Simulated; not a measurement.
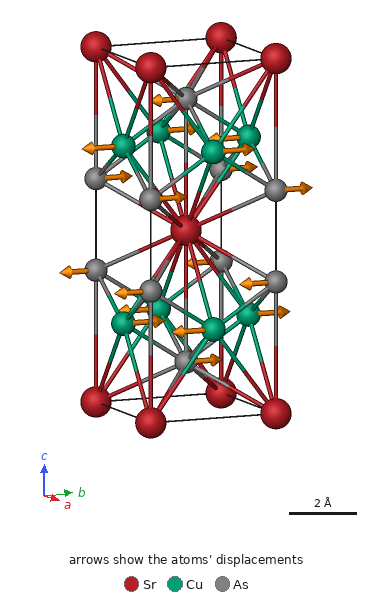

The lowest optical mode of a crystal of SrCu₂As₂, space group I4/mmm (No. 139), at the zone centre. The orange arrows are the displacements of the atoms (eigenvector over the root of the mass), of arbitrary overall length and sign. Style: ball-and-stick. Shown: the conventional cell (2 times the calculation's cell), slightly off an axis. Lengths and directions refer to the drawn axes.

These are results of DFT PBEsol, scalar-relativistic, plane waves, PAW, not measurements. Set-up: plane-wave cutoff 420 eV; k-point mesh 12 × 12 × 12; occupations fermi dirac; smearing width 0.15 eV; no spin polarisation.

The frequencies depend somewhat on the k-mesh and the smearing.

### Is this crystal at a minimum with respect to the drawn distortion?

No. This is the E_g mode (doubly degenerate; one member of the set is drawn) at 0.87i THz, the lowest optical level, Raman-active by symmetry. The Sr atoms stay at rest; atoms of one kind move against one another, with no net shift of any sublattice; the kinetic energy is shared as Cu 53 %, As 47 %. The frequency is imaginary, so the structure is unstable against this distortion. Freezing in the drawn pattern lowers the space group from I4/mmm to C2/m (No. 12).

Time and hardware: the PBEsol phonon run behind this took 13 min (wall time) on 2 threads of Arm Neoverse V1, with a peak memory of 3.7 GiB. Command: `dft run input.yaml --threads 2 --pin off --max-ram 7168MiB --backend cpu --events-out ev --progress --plain --runs-dir out`. The host was shared with other jobs. The program was a development build.
